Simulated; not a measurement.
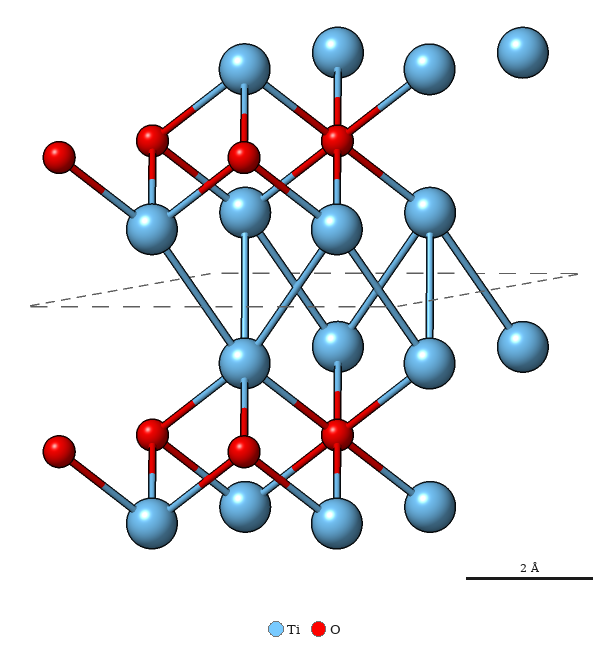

A scan of crystalline Ti$_{2}$O (P-3m1): the crystal is pulled apart rigidly along the normal of the (0 0 1) plane of the conventional cell, at a cut between a plane of Ti below and one of Ti above, 2.24 Å apart. One cut stands in each cell, which starts 14.2 Å high; nothing is relaxed, and the dashed outline marks the cut. The picture shows the perfect crystal around the cut (dashed). The picture is a ball-and-stick view of the layers on both sides of the cut, seen from the side, nearly along the cut plane.

Method: DFT PBEsol, scalar-relativistic, plane waves, PAW. (plane-wave cutoff 420 eV; k-point mesh 18 × 18 × 4; occupations gaussian; smearing width 0.15 eV; no spin polarisation). Energies (free energies at the smearing named) are counted from the relaxed crystal.

Input file:
```yaml
crystal:
  lattice:
    - [-2.9529519808, 0.0, 0.0]
    - [-1.4764759904, -2.5573314315, 0.0]
    - [0.0, 0.0, 14.1712009733]
  atoms:
    - { symbol: Ti, position: [0.6666666667, 0.6666666667, 0.0875583236] }
    - { symbol: Ti, position: [0.6666666667, 0.6666666667, 0.4208916569] }
    - { symbol: Ti, position: [0.6666666667, 0.6666666667, 0.7542249903] }
    - { symbol: Ti, position: [0.3333333333, 0.3333333333, 0.2457750097] }
    - { symbol: Ti, position: [0.3333333333, 0.3333333333, 0.5791083431] }
    - { symbol: Ti, position: [0.3333333333, 0.3333333333, 0.9124416764] }
    - { symbol: O, position: [0.0, 1.0, 0.0] }
    - { symbol: O, position: [0.0, 1.0, 0.3333333333] }
    - { symbol: O, position: [0.0, 1.0, 0.6666666667] }
basis:
  ecutwfc: 420
kpoints:
  mp_grid: { grid: [18, 18, 4] }
hamiltonian:
  xc: pbesol
scf:
  occupations: { method: gaussian, width: 0.15 }
output:
  forces: true
  stress: true
  eigenvalues: true
  write_density: true
  write_potential: true
  elf: true
  volumetric_format: npy
```

Run as
```bash
dft run input.yaml --threads 2 --pin off --max-ram 5120MiB --backend cpu --events-out ev --progress --plain --runs-dir out
```

What energies does the calculation give (the opening: −0.30, 0.00, 0.25, 0.50, 1.00, 1.50, 2.00, 3.00, 6.00 Å)?

```
opening (Å)  ΔE per area (J/m²)
      −0.30                0.90
       0.00                0.00
       0.25                0.37
       0.50                1.18
       1.00                2.99
       1.50                4.40
       2.00                5.31
       3.00                6.05
       6.00                6.23
```

At the widest opening, 6.00 Å, the energy has risen by 6.23 J/m², where the curve has levelled off: this is the ideal work of separation, the sum of the two unrelaxed surface energies of a slab 14.2 Å thick. The steepest rise lies between 0.50 Å and 1.00 Å, with a mean traction of about 36 GPa. Pressing the cut together by 0.30 Å costs 0.90 J/m².

Timing: 9 of the runs behind this (PBEsol single point; inputs of 9 atoms) needed 23 to 41 s of wall time each (median 30 s), on 2 threads of Arm Neoverse V1. The hosts were shared with other jobs. The program was a development build.
